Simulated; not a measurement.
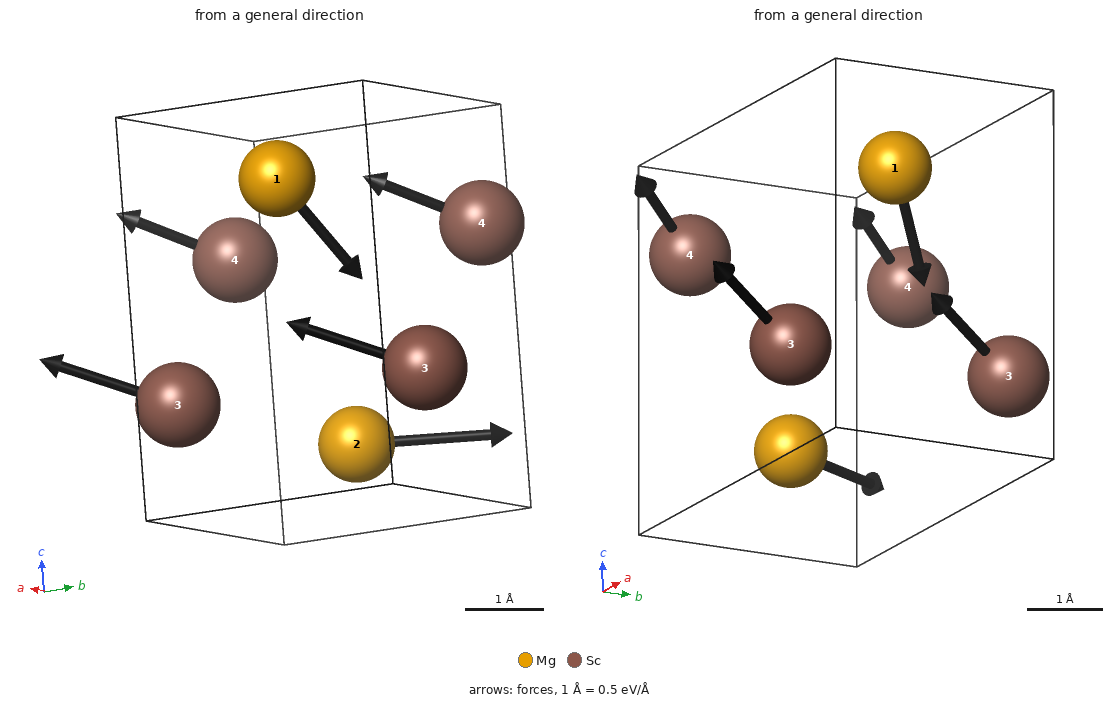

Spheres-only drawing of the structure, looking from two general directions. Thin lines show the simulation cell, with boundary atoms drawn in all their periodic places. The arrows are the computed forces on the atoms.

System: MgSc. Calculation details: DFT PBE, scalar-relativistic, plane waves, PAW; plane-wave cutoff 420 eV, an 8×12×8 sampling of the Brillouin zone, Gaussian smearing of 0.1 eV, no spin polarisation.

> Are the forces small enough to call this converged?

No. The atoms still feel forces of up to about 0.78 eV/Å, far above a usual threshold of 0.01 to 0.03 eV/Å.

> Average the force magnitudes by element.

Mean magnitudes: about Mg 0.7 eV/Å, Sc 0.63 eV/Å.

The structure was taken from a structure listed in the Materials Project. The cell was then strained or its atoms displaced on purpose. It went into a calculation with the program.

Cost: the PBE single point behind this (4 atoms in its input) took 44 s (wall time) on one thread (processor not recorded). The program was a development build.
